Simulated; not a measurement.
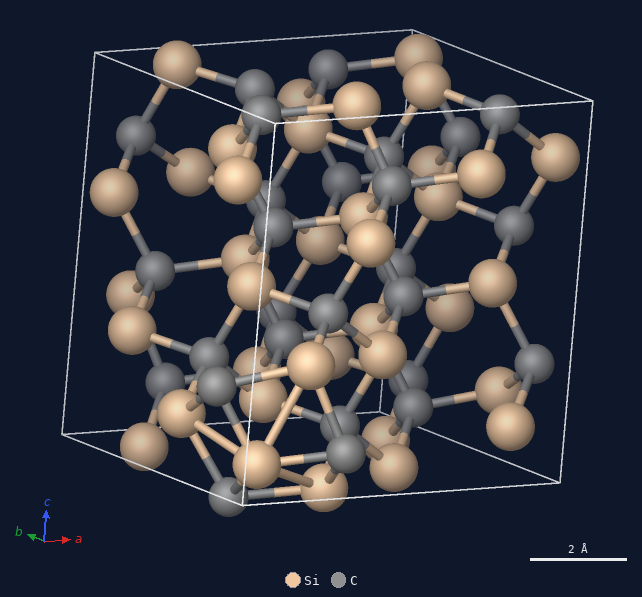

The figure gives a ball-and-stick picture of the atoms, viewed from a general direction. The simulation cell is drawn as a box. Cell: a = 7.999 Å, b = 7.999 Å, c = 7.999 Å, α = 84.05°, β = 84.05°, γ = 84.05°.

State composition, symmetry and coordination.

The material is Si$_{25}$C$_{24}$. The structure has R3 (No. 146) symmetry and a rhombohedral (trigonal R) lattice. There are 49 atoms in the cell: 25 Si, 24 C. The numbers of neighbours within bonding distance are Si 4 to 9 (mean 4.4) and C 4 to 5 (mean 4.1). The bonds build a three-dimensional framework.

Starting structure: a structure listed in the Materials Project, repeated into a supercell with a point defect put in. The atoms were relaxed in a fixed cell with DFT PBE, scalar-relativistic, plane waves, PAW.

Time and hardware: the PBE relaxation behind this (49 atoms in its input) needed 42 s (wall time) on 4 threads of Arm Neoverse V1, with a peak memory of 0.99 GiB. The host was shared with other jobs. The program was a development build.
